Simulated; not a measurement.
Single-point calculation of Ta$_{16}$O$_{32}$F (part 1 of 2)

- system: Ta$_{16}$O$_{32}$F (defect cell, 49 atoms in the cell)
- method: DFT PBE, scalar-relativistic, plane waves, PAW, spin-polarised

The structure derives from a Materials Project entry.

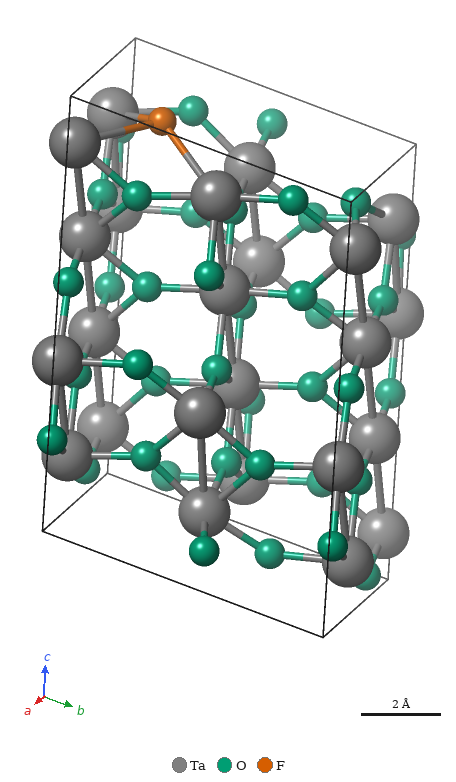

The structure as given in the input (ball-and-stick view of the cell of the calculation, seen slightly off an axis). An atom can appear more than once, as a periodic image.

### Input file
```yaml
crystal:
  lattice:
    - [5.007146, -5.007146, -2.876101]
    - [-5.007146, -5.007146, 2.876101]
    - [-5.007146, 5.007146, -8.628303]
  atoms:
    - { symbol: Ta, position: [0.8772030289, -0.0005479236, 0.8763068305] }
    - { symbol: Ta, position: [0.6304682955, 0.0026663767, 0.6291988709] }
    - { symbol: Ta, position: [0.3636513038, 0.5037596565, 0.8727314987] }
    - { symbol: Ta, position: [0.3780140709, 0.0024197496, 0.3757539581] }
    - { symbol: Ta, position: [0.1280742679, 0.0010939769, 0.1235831604] }
    - { symbol: Ta, position: [0.1237557096, 0.5058457404, 0.6265395246] }
    - { symbol: Ta, position: [0.8784269293, 0.4954933495, 0.3768609346] }
    - { symbol: Ta, position: [0.6201893353, 0.4782083435, 0.1105230775] }
    - { symbol: Ta, position: [0.3923960588, 0.021430481, 0.8850548812] }
    - { symbol: Ta, position: [0.1260555842, 0.0019684192, 0.6282926752] }
    - { symbol: Ta, position: [0.8744850053, -0.0113324367, 0.3721702656] }
    - { symbol: Ta, position: [0.8702320536, 0.5021113744, 0.8750622962] }
    - { symbol: Ta, position: [0.6239206339, 0.5006971195, 0.6264174391] }
    - { symbol: Ta, position: [0.6285325372, -0.0097069603, 0.1225329851] }
    - { symbol: Ta, position: [0.3812133971, 0.5033882785, 0.3784818455] }
    - { symbol: Ta, position: [0.1314985544, 0.504438717, 0.1270763593] }
    - { symbol: O, position: [0.656495583, -0.0570545957, 0.9393192547] }
    - { symbol: O, position: [0.4110823361, 0.0075767037, 0.6979347656] }
    - { symbol: O, position: [0.1548339486, 0.5271405025, 0.9520070787] }
    - { symbol: O, position: [0.1632496818, 0.0004717241, 0.4494955877] }
    - { symbol: O, position: [0.9151622751, -0.0051156086, 0.1972362536] }
    - { symbol: O, position: [0.9087084368, 0.502949142, 0.6976054021] }
    - { symbol: O, position: [0.6636889042, 0.4980672545, 0.4472856427] }
    - { symbol: O, position: [0.4174952396, 0.5005003949, 0.2027555302] }
    - { symbol: O, position: [0.0908598145, -0.0140462576, 0.8005018798] }
    - { symbol: O, position: [0.8405699783, 0.0006263972, 0.550891345] }
    - { symbol: O, position: [0.5831615612, 0.4997941222, 0.8046096876] }
    - { symbol: O, position: [0.5941063427, -0.0027988939, 0.3062969497] }
    - { symbol: O, position: [0.3466031253, -0.0053459042, 0.0548674061] }
    - { symbol: O, position: [0.3387278422, 0.5014369361, 0.5547887495] }
    - { symbol: O, position: [0.0945121642, 0.4991364849, 0.3027092085] }
    - { symbol: O, position: [0.8635820425, 0.537969038, 0.0676435269] }
    - { symbol: O, position: [0.9540717457, 0.7882703407, 0.9463993702] }
    - { symbol: O, position: [0.6994778459, 0.7864422689, 0.6927725407] }
    - { symbol: O, position: [0.3644348955, 0.2941876498, 0.9526494395] }
    - { symbol: O, position: [0.4503923063, 0.7897590363, 0.4513031828] }
    - { symbol: O, position: [0.2061184321, 0.7922094104, 0.200758894] }
    - { symbol: O, position: [0.191734614, 0.2890944754, 0.6948733436] }
    - { symbol: O, position: [0.9498316598, 0.2833663699, 0.4452398124] }
    - { symbol: O, position: [0.7032095976, 0.2797645599, 0.2015164723] }
    - { symbol: O, position: [0.3006651597, 0.7224233353, 0.8034352608] }
    - { symbol: O, position: [0.0529563832, 0.7154412767, 0.5480819473] }
    - { symbol: O, position: [0.7992230931, 0.699975428, 0.2962535889] }
    - { symbol: O, position: [0.8232795249, 0.2160304597, 0.7995515906] }
    - { symbol: O, position: [0.5548648732, 0.214708692, 0.5545227763] }
    - { symbol: O, position: [0.546970126, 0.7000462236, 0.0590517075] }
    - { symbol: O, position: [0.3061607644, 0.2141704998, 0.3049766985] }
    - { symbol: O, position: [0.0512147639, 0.217038126, 0.0536501815] }
    - { symbol: F, position: [0.6456766551, 0.2488556439, 0.9553036597] }
magnetization:
  spin_polarized: true
basis:
  ecutwfc: 420
  fft_grid_basis: typed
kpoints:
  mp_grid: { grid: [2, 2, 2] }
hamiltonian:
  xc: pbe
  pseudopotentials: { kind: paw }
scf:
  occupations: { method: gaussian, width: 0.05 }
  n_extra_bands: 18
output:
  forces: true
  stress: false
  eigenvalues: true
  bader: false
  write_density: false
  volumetric_format: npy
  populations: true
  band_densities:
    - { e_range: [-0.25, 0.25] }
    - { e_range: [-1.2, 0.0] }
    - { e_range: [0.0, 1.2] }
  dos:
    e_range: [-30, 8]
    de: 0.02
    method: { smearing: { sigma: 0.03, scheme: gaussian } }
    projected: { site_lists: { F: [F], O: [O], Ta: [Ta] } }
checkpoint:
  read: start.run
  write: ck
  compress: false
  write_wavefunctions: false
  write_every: 100000
```

Command:
```bash
dft run input.yaml --threads 4 --pin off --max-ram 10240MiB --backend cpu --events-out ev --progress --plain --runs-dir out
```

### Output
```
Warning: checkpoint.read: spin seed differs: saved b12b5cc17046…, current 4e2197ed297b…; the loaded state replaces the seed-built initial guess (but the starting_ns of a DFT+U solve that opens without the state's occupation matrices), so the run may converge into the producing seed's basin, or, where the symmetry group that follows from this deck's starting moments and starting_ns does not hold the saved magnetisation, lose that magnetisation at its first build. Where atoms have moved since the state was saved, this difference can also decide whether moments are moved with them. A self-consistent run of this deck without the state starts from its starting moments and, under a DFT+U term, its starting_ns
scf.n_extra_bands = 18 over 204 filled bands (N_el = 407.0): the run solves 222 bands
Engine: dft, aarch64-unknown-linux-gnu
Pseudopotentials: kind: paw
Pseudopotential: Ta, paw, valence charge 13, recommended cutoff 420 eV (normal), Ta.paw
Pseudopotential: O, paw, valence charge 6, recommended cutoff 420 eV (normal), O.paw
Pseudopotential: F, paw, valence charge 7, recommended cutoff 420 eV (normal), F.paw
Functional definition: PBE
  parameter kappa = 0.804
  parameter beta = 0.06672455060314922
  exchange = pbe_x(kappa = kappa, mu = beta*pi^2/3)
  correlation = pbe_c(beta = beta)
Crystal: 49 atoms, lattice volume = 576.866 Å³
Basis set: ecut = 420 eV, 11269 PW (Γ), exchange–correlation on 108×108×150 points (8 copies of the dense FFT grid, shifted against one another)
Bands: 222, of which v1, the nominal top of the filled ones, is band 204 counted from 1 (203 counted from 0)
Symmetry: 1 space group operations
Space group: P1 (ITA 1), of the structure as read, at distance tolerance 8.3e-5 Å
k-points: 8
Non-local potential: Ta, projectors of the file, l = 0: 3, l = 1: 2, l = 2: 2, l = 3: 1
Non-local potential: O, projectors of the file, l = 0: 2, l = 1: 2, l = 2: 1
Non-local potential: F, projectors of the file, l = 0: 2, l = 1: 2, l = 2: 1
PAW form: soft (Blöchl's): semilocal exchange-correlation on the pseudo side does not see the compensation charge
PAW one-centre angular grid: Ta, 590 points (default); XC on 64 Gauss nodes
PAW one-centre angular grid: O, 110 points (default); XC on 64 Gauss nodes
PAW one-centre angular grid: F, 110 points (default); XC on 64 Gauss nodes
Initial density: read from a saved state, or passed on in memory by an earlier SCF of this step, an earlier step, the calling program or the single point that the run made first
Stability of the state it starts from, as read at its close in the collinear treatment: not read negative (Ritz values of 1 − χ₀K, real part plus size of imaginary part, from 1.0 to 1.1, by its mixing steps under no symmetry); its run was given moments
Initial wavefunctions: pseudopotential atomic-orbital guess
Functional: x = pbe(κ = 0.804, μ = 0.2195149727645171), c = pbe(β = 0.06672455060314922)
iter 1 solved again at ethr=3.28e-8 eV; its pass at ethr=3.10e-3 eV (dr2=1.34e-4 eV) is discarded
SCF iter   1: F=—  HF=-177925.804476 eV  |F-HF|=—  |Δ(HF+E_count)|=         —  Δρ=1.22e-6 (↑1.22e-6 ↓1.22e-6)  dr2=6.14e-8  dr2_m=3.91e-13  M=0.000 μB ∫|m|=0.000 μB  β_m=0.30  ethr=3.28e-8  ⟨swp⟩=4.2  Hψ=25922  notcnv=0
preconditioner: auto → Kerker (q_TF=auto, 2.574 Å⁻¹)  [metal: Δε(μ)=0.017 eV  Ē_g=9.869 eV  σ=0.050 eV  W_gap=0.18  n_scr=168 (ndim 8)  ℏωp=25.8 eV  f_vac=0.037  D(μ)=11.47/eV (n_scr^D=70)]
spin=Collinear: Kerker preconditioning applied to the charge; magnetization (m = ρ↑ − ρ↓) channel mixes plain (no charge-response kernel on spin).
SCF iter   2: F=—  HF=-177925.805563 eV  |F-HF|=—  |Δ(HF+E_count)|=   1.09e-3  Δρ=6.70e-7 (↑6.68e-7 ↓6.70e-7)  dr2=3.57e-8  dr2_m=2.02e-13  M=0.000 μB ∫|m|=0.000 μB  β_m=0.43  ethr=1.51e-11  ⟨swp⟩=7.8  Hψ=13882  notcnv=0
SCF iter   3: F=-177925.805563 eV  HF=-177925.805563 eV  |F-HF|=1.09e-8  |Δ(HF+E_count)|=  4.07e-10  Δρ=4.41e-7 (↑4.41e-7 ↓4.41e-7)  dr2=2.19e-8  dr2_m=8.15e-14  M=0.000 μB ∫|m|=0.000 μB  ethr=8.77e-12  ⟨swp⟩=1.9  Hψ=7566  notcnv=0
SCF 1 converged in 3 iterations: F = -177925.805563 eV  dr2 = 2.19e-8
  greatest PAW one-centre occupation: 0.999 electrons in one spin orbital (limit 2), on the Ta atom at site 5 (counted from 0), in its partial waves of l = 0
NSCF: frozen V_eff on 8 k-points
SCF converged after 3 iterations
Stability not told: four more passes, on both sides of the state, did not bear out a value that the check read (what they give back stands 9.1e-2 off what the trial steps together say and has a step dependence of 1.1e-4, where 9.1e-2 is allowed for the two together; they point to 9.1e-1, and to 8.2e-1 with those two taken off, where more than the noise floor of 1.3e-4 is asked); the value that it reports is 3.8e-1: no lower mode is shown, and none is ruled out
Magnetization: 0.0000 μB (203.5000 up, 203.5000 down)
Absolute magnetization: 0.0000 μB (∫|ρ↑−ρ↓|, with the PAW one-centre terms)
Spin contamination: 0.0000 ħ² per cell (⟨S²⟩ above its minimum at these occupations)
Per-site moments (μB) at R_I (Å): [(3.755487245160824e-8, 0.8455314802929916), (3.448279034376022e-8, 0.8419951158550228), (7.865298877793813e-9, 0.8405543954984509), (-5.903528291697973e-9, 0.8343654574907052), (-1.7064061999997115e-8, 0.8374194132553178), (8.502336283091606e-8, 0.8357757380580008), (5.5644620279364864e-8, 0.8330205627617339), (-4.2097020962879105e-8, 0.8415903344998305), (6.410963337040241e-9, 0.8521547847430028), (5.077082061659604e-8, 0.8378208821712065), (-1.0674472237290348e-8, 0.8434384466532419), (3.6715474602192397e-8, 0.8367782133768095), (8.21969695830565e-8, 0.8351940093500342), (-4.8954466164280524e-8, 0.8460437285466104), (4.820951279218119e-8, 0.836553476563494), (3.869441824521398e-9, 0.8392829996515002), (-2.739025794437383e-8, 0.8455314802929916), (-6.1384840051608805e-9, 0.8419951158550228), (-2.952149394182324e-9, 0.8436660847669869), (-2.9753475694261734e-9, 0.8427997693758449), (1.0216469725672319e-8, 0.8374194132553178), (-1.5698196746379627e-8, 0.8357757380580008), (-1.2986367723543173e-8, 0.8330205627617339), (1.6474988750543658e-9, 0.847806521613132), (-3.435857439978333e-9, 0.8464320343123477), (-1.0082778801390822e-8, 0.8428932296011029), (-8.91280906823511e-9, 0.8405543954984509), (6.420581200878578e-9, 0.8343654574907052), (1.4435938562142653e-8, 0.839544812656747), (-1.8153453898145717e-8, 0.8376264043695281), (-1.0036477407707688e-8, 0.8479275774573771), (-2.4933206404095975e-8, 0.8392829996515002), (3.125310977403938e-9, 0.8367782133768095), (5.946827625095114e-10, 0.8351940093500342), (-3.266631515639198e-8, 0.8445877602331459), (-1.7707968560328893e-9, 0.836553476563494), (3.0425540446126492e-9, 0.8406303112885288), (-1.528782070864555e-8, 0.8390900257194025), (-1.128603993529088e-8, 0.8485982242584394), (-1.5833772466080106e-8, 0.8460437285466104), (-7.256022475066857e-9, 0.8599777039386635), (-1.7239178877745998e-8, 0.8378208821712065), (-1.142419620893874e-9, 0.8434384466532419), (2.723851930622138e-10, 0.8399240828890918), (8.81316660094284e-10, 0.8354101440656146), (1.0404454423770794e-8, 0.8415903344998305), (1.7058008999663488e-9, 0.8448462430562408), (-2.586115419273439e-11, 0.839876693978552), (1.6170743682796704e-9, 0.8888120738892595)]
Free energy (F): -177925.805563 eV
Harris-Foulkes:  -177925.805563 eV  (|F-HF|=1.09e-8)
Internal energy: -177925.791226 eV  (E = F + TS)
E sigma→0 (E₀):  -177925.798395 eV
Entropy (-TS):   -0.014337 eV (-0.293 meV/atom)
Fermi energy:    13.436423 eV
--- Per-component energies (eV) ---
  E_band       = -2766.281733
  E_kinetic    = 11644.200226
  E_local      = -23137.732390  (includes V_loc(G=0)·N_el)
  E_nonlocal   = 1830.303479
  E_hartree    = 8137.424686
  E_xc         = -5922.101151
  E_vxc        = -6361.205796  (∫ρ·V_xc dr)
  E_paw        = -139606.108774  (= ΣΔE_a)
  E_vpaw       = -3016.780280  (= ΣTr[D̂ρ^β])
  E_aug_tail   = 0.085050  (compensation charges beyond the density's cutoff)
  E_ewald      = -30871.862352
  E_smearing   = -0.014337  (= −TS)
  E_closure    = 0.000000  (closes the sum)
  Σ components = -177925.805563   (vs F -177925.805563, Δ=0.00e0)
--- Forces (eV/Å), atoms counted from 1 ---
  atom   1  Ta     0.02475066    -0.00572014    -0.00992129
  atom   2  Ta     0.00928603    -0.00028811     0.00395920
  atom   3  Ta    -0.01084938    -0.01035777    -0.00863937
  atom   4  Ta    -0.00485547     0.00306309    -0.02976060
  atom   5  Ta    -0.00305689    -0.00502046    -0.00473227
  atom   6  Ta     0.00603628     0.00247515     0.02770816
  atom   7  Ta     0.00090415     0.00740223     0.04454006
  atom   8  Ta    -0.01672691     0.00219488    -0.04322797
  atom   9  Ta     0.00944277     0.01633837    -0.00224884
  atom  10  Ta     0.00219789    -0.00501776    -0.00430967
  atom  11  Ta    -0.00263010    -0.00553483    -0.00372417
  atom  12  Ta    -0.00402570    -0.00926566     0.00041118
  atom  13  Ta    -0.00458077     0.00073411    -0.02321615
  atom  14  Ta     0.00509330     0.00145979    -0.01256290
  atom  15  Ta     0.00090313    -0.00082934     0.02705523
  atom  16  Ta     0.00397229    -0.00187910    -0.00794112
  atom  17  O     -0.01323746     0.00598898    -0.00261123
  atom  18  O     -0.01219124     0.01465348     0.00018182
  atom  19  O      0.00160378    -0.00002244    -0.00156553
  atom  20  O     -0.00939041     0.01052113     0.00674821
  atom  21  O     -0.01277044     0.00906074    -0.00476283
  atom  22  O     -0.00383822     0.00643572    -0.00107020
  atom  23  O      0.00348218    -0.00001144     0.00067845
  atom  24  O      0.00209435    -0.00039493     0.01546680
  atom  25  O      0.01127448    -0.01457671    -0.00748938
  atom  26  O      0.01259686    -0.00650714    -0.00708962
  atom  27  O      0.00422986    -0.00086301     0.00608750
  atom  28  O      0.00595642    -0.00791153     0.01246922
  atom  29  O     -0.00596991    -0.01058501    -0.00373379
  atom  30  O      0.00273067    -0.00148014    -0.00938646
  atom  31  O      0.01074030    -0.00109571     0.00014595
  atom  32  O     -0.00616315     0.00750962     0.01595734
  atom  33  O      0.01211310     0.01037766     0.00222455
  atom  34  O      0.00169116    -0.00812830     0.00562831
  atom  35  O      0.00156132     0.00515253     0.00342900
  atom  36  O     -0.00236523    -0.00367784    -0.00049457
  atom  37  O     -0.00286777     0.00070941     0.01107996
  atom  38  O     -0.00902947    -0.00004385    -0.01367602
  atom  39  O      0.00838835     0.00450577    -0.00003051
  atom  40  O      0.00030513     0.00000927     0.00656597
  atom  41  O     -0.00342917     0.00031850     0.00270463
  atom  42  O     -0.00529436    -0.00430489    -0.00982912
  atom  43  O     -0.00373580    -0.00543609    -0.00851750
  atom  44  O     -0.00434961    -0.00735322    -0.00200100
  atom  45  O     -0.00416437    -0.00684193     0.01329280
  atom  46  O     -0.00100007     0.00907467     0.00126391
  atom  47  O     -0.00333263    -0.00363761    -0.00387339
  atom  48  O      0.00118969     0.01393868     0.01317210
  atom  49  F      0.00731842    -0.00512964     0.00564387
  max |Σ_I F_I| component: 9.15e-6 eV/Å
--- Band table (eV; the first three rows and the last of 16) ---
```

A run of the calculation behind this (49 atoms in its input, 3 SCF iterations) took 8.4 min of wall time on 4 threads of Arm Neoverse V1, with a peak memory of 4.1 GiB. The host was shared, and the program was a development build.
